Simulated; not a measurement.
# ZrSi: single-point calculation

- system: ZrSi (Cmcm, 8 atoms in the cell)
- method: DFT, PBE, plane waves, PAW, Ueff = 1 eV on Zr d, no spin polarisation

The structure derives from an entry of the Crystallography Open Database. Figures and captions count atoms from 1; the log counts them from 0 in places.

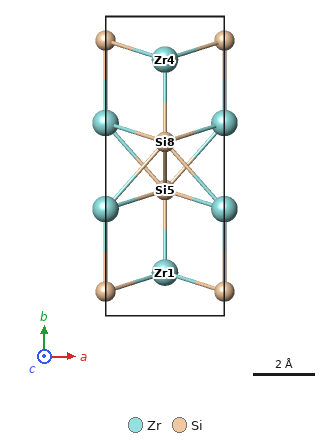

*The structure (ball-and-stick view of the cell of the calculation, along the c axis; atoms are numbered from 1 in the order of the input).*

Near neighbours in the crystal (not all of them lie inside the picture): Zr has 7 Si at 2.73 to 2.97 Å; Si has 2 Si at 2.44 Å and 7 Zr at 2.73 to 2.97 Å.

**Input**
```yaml
crystal:
  lattice:
    - [3.9412560104, 0.0, 0.0]
    - [0.0, 9.9179563132, 0.0]
    - [0.0, 0.0, 3.6955759549]
  atoms:
    - { symbol: Zr, position: [0.5, 0.1439428189, 0.25] }
    - { symbol: Zr, position: [0.0, 0.3560571811, 0.75] }
    - { symbol: Zr, position: [0.0, 0.6439428189, 0.25] }
    - { symbol: Zr, position: [0.5, 0.8560571811, 0.75] }
    - { symbol: Si, position: [0.5, 0.419560456, 0.25] }
    - { symbol: Si, position: [0.0, 0.080439544, 0.75] }
    - { symbol: Si, position: [0.0, 0.919560456, 0.25] }
    - { symbol: Si, position: [0.5, 0.580439544, 0.75] }
basis:
  ecutwfc: 420
kpoints:
  mp_grid: { grid: [10, 4, 10] }
hamiltonian:
  xc: pbe
  hubbard: { sites: [{ species: Zr, l: d, u_eff: 1.0 }], double_counting: fll }
scf:
  occupations: { method: methfessel_paxton, width: 0.15 }
output:
  forces: true
  eigenvalues: true
  stress: true
```

Launch command:
```bash
dft run input.yaml --threads 1 --pin off --max-ram 2560MiB --backend cpu --events-out ev --progress --plain --runs-dir out
```

**What the program printed**
```
Zr: projections on atomic orbitals take those of the free atom [Ar 3d10] 4s2 4p6 4d2 5s2, of charge +0.00 (hamiltonian.pseudopotentials.projection_atoms); the dataset's partial waves leave at most 4.4e-6 of an orbital's norm unspanned inside its sphere
Si: projections on atomic orbitals take those of the free atom [Ne] 3s2 3p2, of charge +0.00 (hamiltonian.pseudopotentials.projection_atoms); the dataset's partial waves leave at most 6.1e-8 of an orbital's norm unspanned inside its sphere
Engine: dft, aarch64-unknown-linux-gnu
Pseudopotentials: kind: paw
Pseudopotential: Zr, paw, valence charge 12, recommended cutoff 420 eV (normal), Zr.paw
Pseudopotential: Si, paw, valence charge 4, recommended cutoff 420 eV (normal), Si.paw
Functional definition: PBE
  parameter kappa = 0.804
  parameter beta = 0.06672455060314922
  exchange = pbe_x(kappa = kappa, mu = beta*pi^2/3)
  correlation = pbe_c(beta = beta)
Crystal: 8 atoms, lattice volume = 144.457 Å³
Basis set: ecut = 420 eV, 2837 PW (Γ), exchange–correlation on 54×144×50 points (8 copies of the dense FFT grid, shifted against one another)
Bands: 40, of which v1, the nominal top of the filled ones, is band 32 counted from 1 (31 counted from 0)
Symmetry: 16 space group operations
Space group: Cmcm (ITA 63), of the structure as read, at distance tolerance 5.2e-5 Å
k-points: 108 of 400
Non-local potential: Zr, projectors of the file, l = 0: 3, l = 1: 2, l = 2: 2, l = 3: 2
Non-local potential: Si, projectors of the file, l = 0: 2, l = 1: 2, l = 2: 2
PAW form: soft (Blöchl's): semilocal exchange-correlation on the pseudo side does not see the compensation charge
PAW one-centre angular grid: Zr, 590 points (default); XC on 64 Gauss nodes
PAW one-centre angular grid: Si, 110 points (default); XC on 64 Gauss nodes
Initial density: superposition of atomic densities (chi_scale 0.1, normalization cell, long waves of neutral atoms under a Hubbard term (reshape's long-wave potential 0.00 eV rms, cloud 2.86 Å wide))
Initial wavefunctions: pseudopotential atomic-orbital guess
Functional: x = pbe(κ = 0.804, μ = 0.2195149727645171), c = pbe(β = 0.06672455060314922)
iter 1 solved again at ethr=2.06e-3 eV; its pass at ethr=3.10e-3 eV (dr2=1.32e0 eV) is discarded
SCF iter   1: F=—  HF=-19281.715452 eV  |F-HF|=—  |Δ(HF+E_count)|=         —  Δρ=2.79e-2  dr2=1.32e0  ethr=2.06e-3  ⟨swp⟩=1.0  Hψ=23314  notcnv=0
preconditioner: auto → Kerker (q_TF=auto, 2.382 Å⁻¹)  [metal: Δε(μ)=0.030 eV  Ē_g=5.913 eV  σ=0.150 eV  W_gap=0.17  n_scr=30 (ndim 8)  ℏωp=17.5 eV  f_vac=0.000  D(μ)=2.02/eV (n_scr^D=4)]
SCF iter   2: F=—  HF=-19281.658603 eV  |F-HF|=—  |Δ(HF+E_count)|=   5.68e-2  S|Δr|=    0.00e0  Δρ=1.65e-2  dr2=4.25e-1  ethr=2.06e-3  ⟨swp⟩=2.5  Hψ=6062  notcnv=0
SCF iter   3: F=—  HF=-19281.639587 eV  |F-HF|=—  |Δ(HF+E_count)|=   1.90e-2  S|Δr|=    0.00e0  Δρ=2.89e-3  dr2=1.57e-2  ethr=6.65e-4  ⟨swp⟩=2.1  Hψ=6785  notcnv=0  defer=4
SCF iter   4: F=—  HF=-19281.635806 eV  |F-HF|=—  |Δ(HF+E_count)|=   3.78e-3  S|Δr|=    0.00e0  Δρ=4.32e-4  dr2=3.29e-4  ethr=2.45e-5  ⟨swp⟩=2.0  Hψ=6435  notcnv=0  defer=12
SCF iter   5: F=—  HF=-19281.635756 eV  |F-HF|=—  |Δ(HF+E_count)|=   5.02e-5  S|Δr|=    0.00e0  Δρ=7.38e-5  dr2=8.00e-6  ethr=5.15e-7  ⟨swp⟩=2.1  Hψ=6920  notcnv=0  defer=13
SCF iter   6: F=—  HF=-19281.635753 eV  |F-HF|=—  |Δ(HF+E_count)|=   3.43e-6  S|Δr|=    0.00e0  Δρ=1.62e-5  dr2=6.69e-7  ethr=1.25e-8  ⟨swp⟩=2.2  Hψ=7549  notcnv=0  defer=13
SCF iter   7: F=-19281.635753 eV  HF=-19281.635753 eV  |F-HF|=1.70e-8  |Δ(HF+E_count)|=   1.23e-7  S|Δr|=    0.00e0  Δρ=3.56e-6  dr2=3.21e-8  ethr=1.56e-10  ⟨swp⟩=8.1  Hψ=18204  notcnv=0
SCF 1 converged in 7 iterations: F = -19281.635753 eV  dr2 = 3.21e-8
  greatest PAW one-centre occupation: 0.996 electrons in one spin orbital (limit 2), on the Zr atom at site 3 (counted from 0), in its partial waves of l = 0
SCF converged after 7 iterations
Stability not checked: this state was not tested for a lower state beside it, because cold or Methfessel-Paxton smearing, or corrected tetrahedra, fill the levels in a way that the test cannot read (fill_not_monotonic; see scf.lower_state_search)
Free energy (F): -19281.635753 eV
Harris-Foulkes:  -19281.635753 eV  (|F-HF|=1.70e-8)
Internal energy: -19281.639913 eV  (E = F + TS)
E sigma→0 (E₀):  -19281.636793 eV
Entropy (-TS):   0.004161 eV (0.520 meV/atom)
Fermi energy:    13.366240 eV
--- Per-component energies (eV) ---
  E_band       = -316.440254
  E_kinetic    = 1501.303344
  E_local      = -2723.621413  (includes V_loc(G=0)·N_el)
  E_nonlocal   = 420.050675
  E_hartree    = 887.017937
  E_xc         = -874.209056
  E_vxc        = -960.012167  (∫ρ·V_xc dr)
  E_hubbard    = 4.374314  (on-site DFT+U / exact-exchange correction)
  E_vhub       = 2.214186  (the Hubbard potential's part of the band-sum identity)
  E_paw        = -13866.558471  (= ΣΔE_a)
  E_vpaw       = -330.411713  (= ΣTr[D̂ρ^β])
  E_aug_tail   = 0.000123  (compensation charges beyond the density's cutoff)
  E_ewald      = -4629.997368
  E_smearing   = 0.004161  (= −TS)
  E_closure    = 0.000000  (closes the sum)
  Σ components = -19281.635753   (vs F -19281.635753, Δ=0.00e0)
--- Forces (eV/Å), atoms counted from 1 ---
  atom   1  Zr     0.00000000     0.02229456    -0.00000000
  atom   2  Zr    -0.00000000    -0.02229456     0.00000000
  atom   3  Zr     0.00000000     0.02229456    -0.00000000
  atom   4  Zr    -0.00000000    -0.02229456     0.00000000
  atom   5  Si    -0.00000000     0.01202908    -0.00000000
  atom   6  Si     0.00000000    -0.01202908     0.00000000
  atom   7  Si    -0.00000000     0.01202908    -0.00000000
  atom   8  Si     0.00000000    -0.01202908     0.00000000
  max |Σ_I F_I| component: 1.65e-17 eV/Å
--- Stress (GPa, compression-positive) ---
       -5.687170      -0.000000      -0.000000
       -0.000000       0.645376      -0.000000
       -0.000000      -0.000000       0.822549
  P = ⅓ Tr σ = -1.4064 GPa (-14.064 kbar)
--- Band table (eV; the first three rows and the last of 108) ---
  k-point 0: bands = ["-35.6496", "-35.6249", "-35.6068", "-35.5823", "-13.8705", "-13.7959", "-13.7551", "-13.7150", "-13.7009", "-13.6601", "-13.6493", "-13.6309", "-13.6083", "-13.5785", "-13.5074", "-13.4852", "1.9498", "2.5146", "5.7081", "6.5653", "9.8760", "10.3357", "10.5321", "10.8321", "10.8630", "11.0209", "11.1745", "11.2249", "11.8742", "12.6909", "13.4533", "13.7554", "13.8755", "14.0180", "14.4513", "14.5916", "14.7596", "14.8285", "15.1038", "15.4675"]
  k-point 1: bands = ["-35.6472", "-35.6236", "-35.6064", "-35.5833", "-13.8600", "-13.7898", "-13.7509", "-13.7487", "-13.7109", "-13.6945", "-13.6503", "-13.6113", "-13.6068", "-13.5592", "-13.5270", "-13.4929", "2.0662", "2.6168", "5.8271", "6.6196", "9.8904", "9.9651", "10.0876", "10.3670", "10.4877", "10.8918", "11.2784", "11.8733", "12.5505", "12.7179", "12.8974", "13.1920", "13.6859", "13.7932", "14.3855", "14.5224", "14.5484", "15.1484", "15.2431", "15.6035"]
  k-point 2: bands = ["-35.6404", "-35.6202", "-35.6055", "-35.5862", "-13.8299", "-13.8084", "-13.7725", "-13.7603", "-13.7393", "-13.7356", "-13.6535", "-13.6205", "-13.5793", "-13.5717", "-13.5338", "-13.5159", "2.4091", "2.9200", "6.1567", "6.6862", "8.6054", "9.0934", "10.2058", "10.3849", "10.3855", "10.9503", "11.3639", "12.0557", "12.0915", "12.2801", "12.3901", "13.2487", "13.6501", "13.8261", "14.1174", "14.1185", "14.7374", "15.1828", "15.5529", "15.7281"]
  k-point 107: bands = ["-35.6038", "-35.6038", "-35.6038", "-35.6038", "-13.8660", "-13.8660", "-13.8660", "-13.8660", "-13.7091", "-13.7091", "-13.7091", "-13.7091", "-13.5910", "-13.5910", "-13.5910", "-13.5910", "4.8252", "4.8252", "4.8252", "4.8252", "9.3965", "9.3965", "9.3965", "9.3965", "10.2758", "10.2758", "10.2758", "10.2758", "11.9369", "11.9369", "11.9369", "11.9369", "15.5386", "15.5386", "15.5386", "15.5386", "16.4517", "16.4517", "16.4517", "16.4517"]
Occupation matrices written to [file]
```

**Key numbers**

```tsv
quantity	value
outcome	converged
space group (tolerance 0.01 Å)	Cmcm (63)
electrons treated	64
free energy	−19281.6358 eV
Fermi energy	13.366 eV
gap on the k-point mesh	none (metallic)
pressure	−1.41 GPa
largest force (length of the vector)	0.022 eV/Å
hardware	1 thread of Arm Neoverse V2, 24 GiB of memory available, shared host
wall time	47 s
peak memory	1.2 GiB
```

**Notes**

Settings chosen away from the usual ones: scf.occupations.method set to methfessel_paxton (from gaussian); scf.occupations.width set to 0.15 (from 0.1); hamiltonian.hubbard set to {"sites": [{"species": "Zr", "l": "d", "u_eff": 1.0}], "double_counting": "fll"}.
